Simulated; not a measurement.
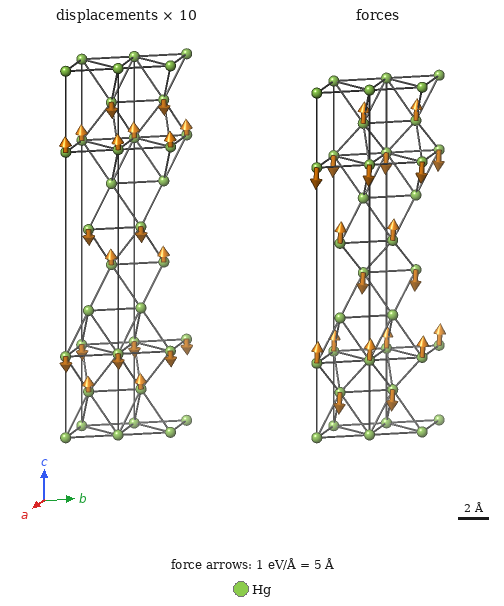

Left: a symmetric starting cell of Hg, with orange arrows for the displacements applied to it (without the part that the change of the cell carries along). Right: the displaced structure with the computed forces. Besides, the cell is strained by +1.6 % along [1 −1 0], −1.5 % along [1 1 0], −5.9 % along c (volume −5.9 %). A ball-and-stick model of the conventional cell (3 times the calculation's cell), repeated 1 × 2 × 1 with one cell outlined, seen slightly off an axis. Lengths and directions refer to the drawn axes.

These are results of DFT PBE, scalar-relativistic, plane waves, PAW, not measurements. (plane-wave cutoff 420 eV; k-point mesh 12 × 12 × 4; occupations gaussian; smearing width 0.05 eV; no spin polarisation)

Q: How do the forces relate to the distortion?

A: Atoms are displaced by 0.12 Å relative to the cell. No relaxation follows. The starting cell wasn't computed here and needn't be at equilibrium, so pressure and forces aren't due to the change alone. Near-neighbour distances before and after: Hg–Hg 3.461 → 3.145 to 3.177 Å, Hg–Hg 3.607 → 3.554 to 3.636 Å, Hg–Hg 3.521 → 3.469 to 3.498 Å. The space group stays C2/m (No. 12). The pressure is 0.8 GPa (not all of it need come from the change, since the unchanged cell can be under pressure at this level too). The principal stresses (compression positive) are 1.3 GPa along [0 −1 −2], 0.7 GPa along [1 1 0], 0.4 GPa roughly along [1 −1 0]. The largest forces, 0.31 eV/Å, act on 2 Hg atoms of the calculation's cell. The forces point straight back along the displacements (cosine −0.99).

Time and hardware: the PBE single point behind this (3 atoms in its input) took 52 s on one thread (processor not recorded). The command was `dft run input.yaml --threads 1 --pin off --max-ram 1331MiB --backend cpu --events-out ev --progress --plain --runs-dir out`. The program was a development build.
